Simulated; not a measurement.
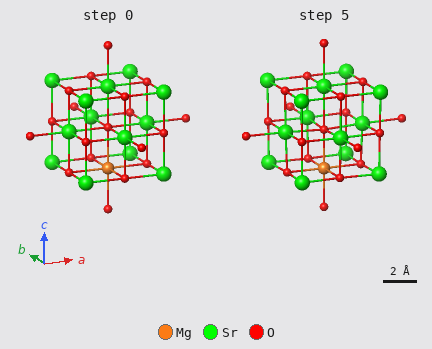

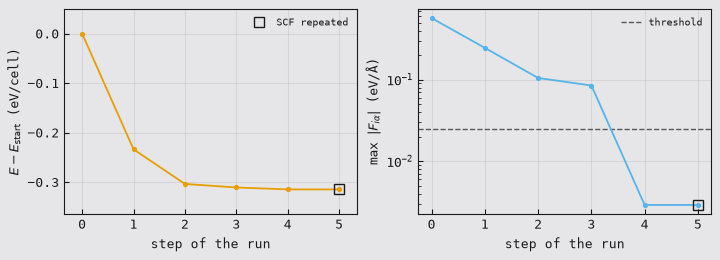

First and last geometry of a relaxation of a defect cell of composition Sr15MgO16, with the history of the run. The picture is a ball-and-stick view of the atoms within 5.8 Å of the atom that moves most (axes of the conventional cell (2 times the calculation's cell)), seen slightly off an axis. Lengths and directions refer to the drawn axes.

Level of theory: DFT PBE, scalar-relativistic, plane waves, PAW; settings changed.

Input
```yaml
crystal:
  lattice:
    - [-5.1949040414, 5.1949040414, 5.1949040414]
    - [5.1949040414, -5.1949040414, 5.1949040414]
    - [5.1949040414, 5.1949040414, -5.1949040414]
  atoms:
    - { symbol: Mg, position: [0.5, 0.75, 0.25] }
    - { symbol: Sr, position: [0.5, 0.0, 0.0] }
    - { symbol: Sr, position: [0.5, 0.25, 0.75] }
    - { symbol: Sr, position: [0.75, 0.5, 0.25] }
    - { symbol: Sr, position: [0.5, 0.5, 0.5] }
    - { symbol: Sr, position: [0.75, 0.75, 0.0] }
    - { symbol: Sr, position: [0.75, 0.0, 0.75] }
    - { symbol: Sr, position: [0.0, 0.25, 0.25] }
    - { symbol: Sr, position: [0.75, 0.25, 0.5] }
    - { symbol: Sr, position: [0.0, 0.5, 0.0] }
    - { symbol: Sr, position: [0.0, 0.75, 0.75] }
    - { symbol: Sr, position: [0.25, 0.0, 0.25] }
    - { symbol: Sr, position: [0.0, 0.0, 0.5] }
    - { symbol: Sr, position: [0.25, 0.25, 0.0] }
    - { symbol: Sr, position: [0.25, 0.5, 0.75] }
    - { symbol: Sr, position: [0.25, 0.75, 0.5] }
    - { symbol: O, position: [0.5, 0.5, 0.0] }
    - { symbol: O, position: [0.5, 0.75, 0.75] }
    - { symbol: O, position: [0.5, 0.0, 0.5] }
    - { symbol: O, position: [0.75, 0.25, 0.0] }
    - { symbol: O, position: [0.5, 0.25, 0.25] }
    - { symbol: O, position: [0.75, 0.5, 0.75] }
    - { symbol: O, position: [0.75, 0.75, 0.5] }
    - { symbol: O, position: [0.0, 0.0, 0.0] }
    - { symbol: O, position: [0.75, 0.0, 0.25] }
    - { symbol: O, position: [0.0, 0.25, 0.75] }
    - { symbol: O, position: [0.0, 0.5, 0.5] }
    - { symbol: O, position: [0.25, 0.75, 0.0] }
    - { symbol: O, position: [0.0, 0.75, 0.25] }
    - { symbol: O, position: [0.25, 0.0, 0.75] }
    - { symbol: O, position: [0.25, 0.25, 0.5] }
    - { symbol: O, position: [0.25, 0.5, 0.25] }
  host:
    lattice:
      - [0.0, 2.5974520207, 2.5974520207]
      - [2.5974520207, 0.0, 2.5974520207]
      - [2.5974520207, 2.5974520207, 0.0]
    atoms:
      - { symbol: Sr, position: [0.5, 0.5, 0.5] }
      - { symbol: O, position: [0.0, 0.0, 0.0] }
basis:
  ecutwfc: "450 eV"
  xc_grid: 2
kpoints:
  mp_grid: { grid: [2, 2, 2], shift: [0.5, 0.5, 0.5] }
hamiltonian:
  xc: pbe
scf:
  occupations: { method: gaussian, width: 0.01 }
output:
  forces: true
  eigenvalues: true
relax:
  adjacent_minimum: "off"
  f_tol: 0.025
  max_steps: 45
```

Command:
```bash
dft run input.yaml --threads 4 --pin off --max-ram 6144MiB --backend cpu --events-out ev --progress --plain --runs-dir out
```

> Read the history and describe the run.

It converged. The largest moves, 0.14 Å, are those of O17, O19, O23, O25, O28 and O32. O25 goes along −c. Largest moves by element: O 0.14 Å, Sr 0.05 Å. Mg stays in place. The cell doesn't change. Near-neighbour distances that change, for instance: Sr8–O25 2.597 → 2.742 Å, Mg1–O17 2.597 → 2.453 Å, Sr12–O24 2.597 → 2.631 Å, Sr12–O19 2.597 → 2.567 Å. Bond angles that change, for instance: O19–Sr9–O25 90.0° → 85.0°, Sr2–O25–Sr13 180.0° → 175.0°, O19–Sr9–O22 90.0° → 93.2°. The energy falls by 0.315 eV per cell of the calculation in 4 accepted moves (5 points after the start). The largest force component goes from 0.57 to 0.0029 eV/Å. 1 step only repeated the SCF at the same geometry. Cost: 19 s on 4 threads of Intel(R) Xeon(R) Platinum 8488C (Sapphire Rapids) (shared host), peak memory 1.4 GiB.

```json
{"step": "0", "E − E(0), meV/atom": "0.00", "largest force component, eV/Å": "0.5684", "note": ""}
{"step": "1", "E − E(0), meV/atom": "-7.30", "largest force component, eV/Å": "0.2452", "note": ""}
{"step": "2", "E − E(0), meV/atom": "-9.48", "largest force component, eV/Å": "0.1049", "note": ""}
{"step": "3", "E − E(0), meV/atom": "-9.71", "largest force component, eV/Å": "0.0847", "note": ""}
{"step": "4", "E − E(0), meV/atom": "-9.83", "largest force component, eV/Å": "0.0029", "note": ""}
{"step": "5", "E − E(0), meV/atom": "-9.83", "largest force component, eV/Å": "0.0029", "note": "same geometry, SCF repeated"}
```
